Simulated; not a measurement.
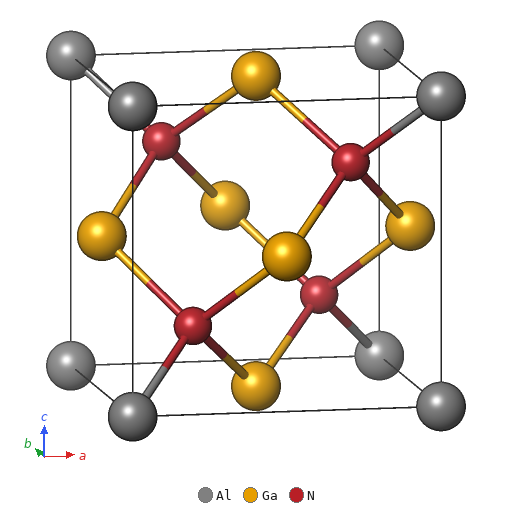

System: AlGa₃N₄, space group P-43m (No. 215). The picture shows the cell.

Structure:
```yaml
crystal:
  lattice:
    - [4.47169, 0.00000, 0.00000]
    - [0.00000, 4.47169, 0.00000]
    - [0.00000, 0.00000, 4.47169]
  atoms:
    - { symbol: Al, position: [0.00000, 0.00000, 0.00000] }
    - { symbol: Ga, position: [0.50000, 0.50000, 0.00000] }
    - { symbol: Ga, position: [0.50000, 0.00000, 0.50000] }
    - { symbol: Ga, position: [0.00000, 0.50000, 0.50000] }
    - { symbol: N, position: [0.75571, 0.75571, 0.24429] }
    - { symbol: N, position: [0.75571, 0.24429, 0.75571] }
    - { symbol: N, position: [0.24429, 0.75571, 0.75571] }
    - { symbol: N, position: [0.24429, 0.24429, 0.24429] }
```

Calculation: one atom of a crystal moved along a line, all else fixed, by plane-wave density functional theory with PAW datasets, free energies less that of the undisturbed cell; scalar-relativistic. Level: PBEsol, no spin polarisation.

| setting | value |
| --- | --- |
| wave cutoff | 420 eV |
| k mesh | 6×6×6 |
| occupations | Gaussian |
| smearing width | 0.05 eV |
| k shift | (0, 0, 0) (mesh steps) |
| start | as given |
| moved atom | 2 |
| direction | (0, 0, 1) (Cartesian unit vector) |

The points at displacement −0.075, −0.025, 0.05 and 0.1 follow from computed ones by symmetry.

What does the calculation give for the energy change against displacement? The displacement takes the values −0.1000, −0.0750, −0.0500, −0.0250, 0.0000, 0.0125, 0.0250, 0.0375, 0.0500, 0.0625, 0.0750, 0.0875, 0.1000 Å.

The energy rises on both sides of the starting structure, which is therefore the lowest of these points. The energy change is 0.0850 eV/cell at displacement −0.1000 Å and 0.0850 eV/cell at 0.1000 Å; the lowest computed point is at displacement 0.0000 Å (0.0000 eV/cell), and no other minimum shows. The harmonic force constant k (E = k x²/2 near the start) is 17.1 eV/Å².

```csv
displacement (Å),energy change (eV/cell)
-0.1000,0.0850
-0.0750,0.0479
-0.0500,0.0213
-0.0250,0.0053
0.0000,0.0000
0.0125,0.0013
0.0250,0.0053
0.0375,0.0120
0.0500,0.0213
0.0625,0.0333
0.0750,0.0479
0.0875,0.0651
0.1000,0.0850
```

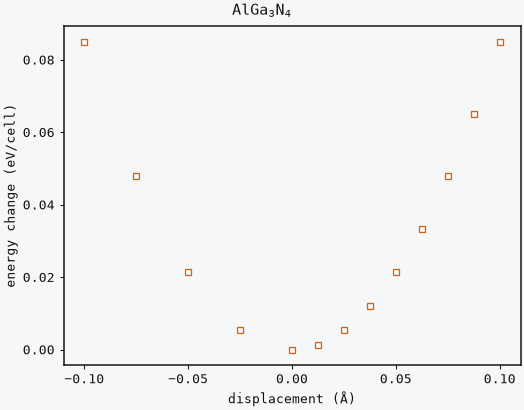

Limits of the calculation: reference crystal is not relaxed.

Run times: 9 of the runs behind this (PBEsol single point; inputs of 8 atoms) took 2.9 to 11 s of wall time each (median 8 s), on 2 threads of Arm Neoverse V2. Launch command: `dft run input.yaml --threads 2 --pin off --max-ram 5120MiB --backend cpu --events-out ev --progress --plain --runs-dir out`. The hosts were shared, and the program was a development build.
